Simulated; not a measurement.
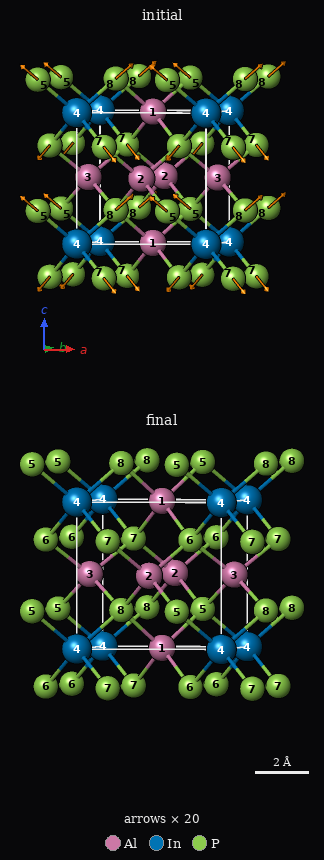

The structure of a crystal of Al3InP4 (a generated structure, set up in P-43m) (coarse preliminary run) before (top) and after (bottom) a relaxation, at one scale. The orange arrows give the displacements (the part carried along by the change of the cell is left out), magnified 20 times.

A ball-and-stick model of the cell of the calculation, seen from a free direction.

Case: Ga → In, N → P on all its sites, cell and atoms relaxed.

The calculation used an electronic-structure code, DFT r2SCAN, scalar-relativistic, plane waves, PAW.

Input
```yaml
crystal:
  lattice:
    - [4.9876927275, 0.0, 0.0]
    - [0.0, 4.9876927275, 0.0]
    - [0.0, 0.0, 4.9876927275]
  atoms:
    - { symbol: Al, position: [0.5, 0.5, 0.0] }
    - { symbol: Al, position: [0.5, 0.0, 0.5] }
    - { symbol: Al, position: [0.0, 0.5, 0.5] }
    - { symbol: In, position: [0.0, 0.0, 0.0] }
    - { symbol: P, position: [0.7444581602, 0.7444581602, 0.2555418398] }
    - { symbol: P, position: [0.7444581602, 0.2555418398, 0.7444581602] }
    - { symbol: P, position: [0.2555418398, 0.7444581602, 0.7444581602] }
    - { symbol: P, position: [0.2555418398, 0.2555418398, 0.2555418398] }
basis:
  ecutwfc: 500
kpoints:
  mp_grid: { grid: [4, 4, 4] }
hamiltonian:
  xc: r2scan
scf:
  occupations: { method: gaussian, width: 0.1 }
output:
  forces: true
  stress: true
  eigenvalues: true
relax:
  adjacent_minimum: "off"
  f_tol: 0.05
  max_steps: 60
  cell: { stress_tol: 0.5 }
```

Launched with:
```bash
dft run input.yaml --threads 2 --pin off --max-ram 5120MiB --backend cpu --events-out ev --progress --plain --runs-dir out
```

What changed between the two?

Answer. The largest moves relative to the cell, 0.053 Å, are those of P5, P6, P7 and P8. P5 goes along [−1 −1 1]. Al and In stay in place. The volume changes by +40.1 %, with a = b = c 4.988 → 5.581 Å (+11.9 %). Among the contacts that change: In4–P5 2.208 → 2.523 Å, Al1–P5 2.144 → 2.383 Å. Bond angles that change, for instance: P5–Al2–P7 107.1° → 104.6°. The space group stays P-43m (No. 215). The energy falls by 853 meV per atom in 4 accepted moves (5 points after the start). Largest force component: 1.2 eV/Å at the start, 0.0081 eV/Å at the end. The pressure goes from 57.20 to −0.04 GPa. At 1 point the geometry stayed and the basis and grid were re-selected for the new cell (energy shift of 1.0 meV per atom at most each time). The run took 35 s on 2 threads of Arm Neoverse V1, on a shared host, peak memory 0.75 GiB.
